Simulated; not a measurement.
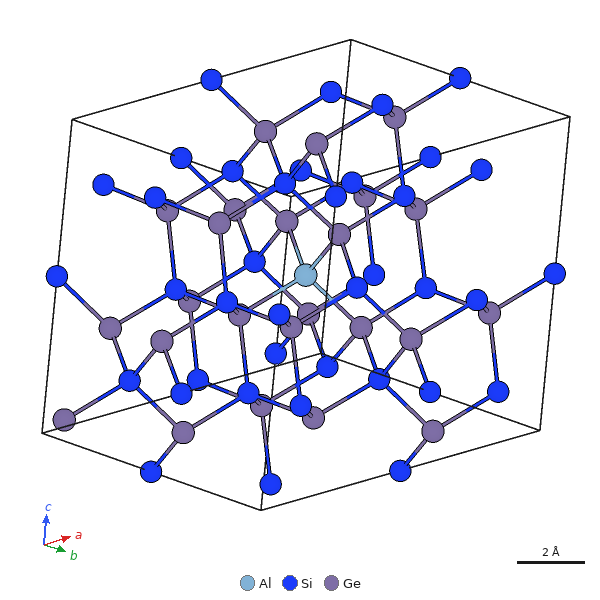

The image is a ball-and-stick drawing of a crystal, viewed from a general direction. The parallelepiped is the supercell. The host is SiGe, in a cell of 48 sites, and the cell carries a charge of +1.

**How does this supercell depart from the perfect host?**

Aluminium on a silicon site (a substitutional impurity). It is bonded to four Ge in a tetrahedral arrangement at about 2.5 Å.

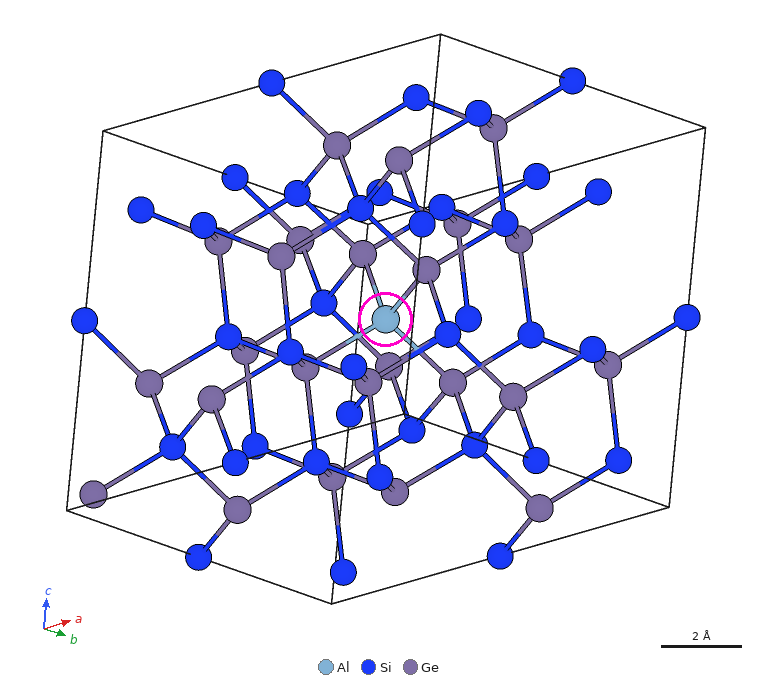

The same cell with a ring at the defect's site.

The atoms were relaxed in the host's cell with DFT PBE, scalar-relativistic, plane waves, PAW.

Time and hardware: a run of the PBE relaxation behind this (48 atoms in its input) took 3.4 min of wall time on 4 threads of Arm Neoverse N1, with a peak memory of 2.8 GiB. The machine was shared, and the program was a development build.
